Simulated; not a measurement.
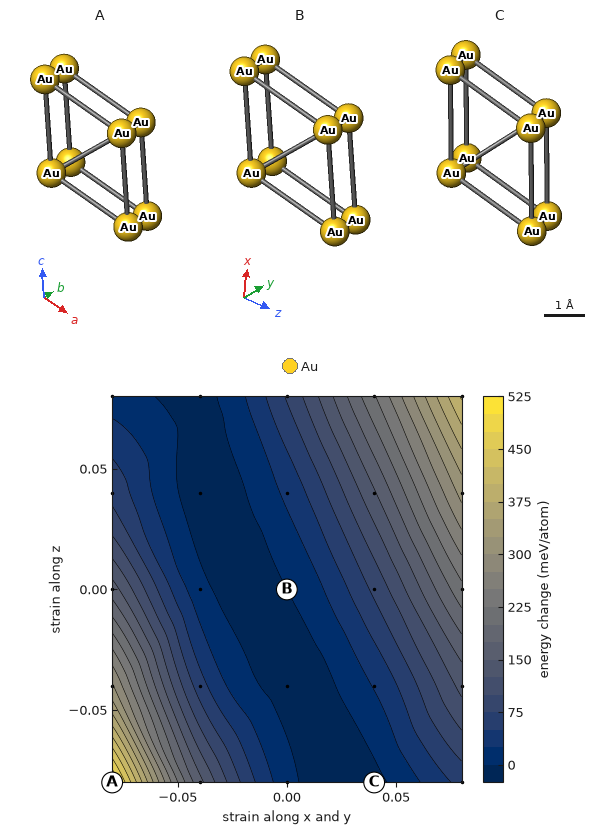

Energy scan for a crystal of Au (Im-3m), in which the cell is strained equally along x and y and separately along z, with the atoms kept at their fractional coordinates. x, y and z are the Cartesian axes of the input. The map is interpolated between the computed points (dots). The lettered frames are marked on it. Style: ball-and-stick. Shown: the cell of the calculation, slightly off an axis.

Level of theory: DFT r2SCAN, scalar-relativistic, plane waves, PAW. Settings: plane-wave cutoff 500 eV; k-point mesh 24 × 24 × 24; occupations gaussian; smearing width 0.15 eV; no spin polarisation. Energies (free energies at the smearing named) are counted from the cell as listed in its source, which wasn't relaxed.

Describe the energy landscape.

Answer. In pairs of (strain along x and y; strain along z): the lowest computed point lies at (−0.040, 0.040) (−10 meV/atom), the highest at (−0.080, −0.080) (504 meV/atom). The valley is tilted: raising the in-plane strain is made harder by raising the strain along z. Over the ranges scanned the energy rises more along the first axis, the in-plane strain. The pressure runs from −18.2 GPa at (0.080, 0.080) to 61.2 GPa at (−0.080, −0.080). The frames lie at A (−0.080, −0.080): 504 meV/atom, B (0.000, 0.000): 0 meV/atom, C (0.040, −0.080): −8 meV/atom.

Time and hardware: 25 of the runs behind this (r2SCAN single point) took 3 to 15 s of wall time each (median 10 s), on one thread of AMD EPYC 9R45 (Zen 5). Launch command: `dft run input.yaml --threads 1 --pin off --max-ram 2560MiB --backend cpu --events-out ev --progress --plain --runs-dir out`. The hosts were shared, and the program was a development build.
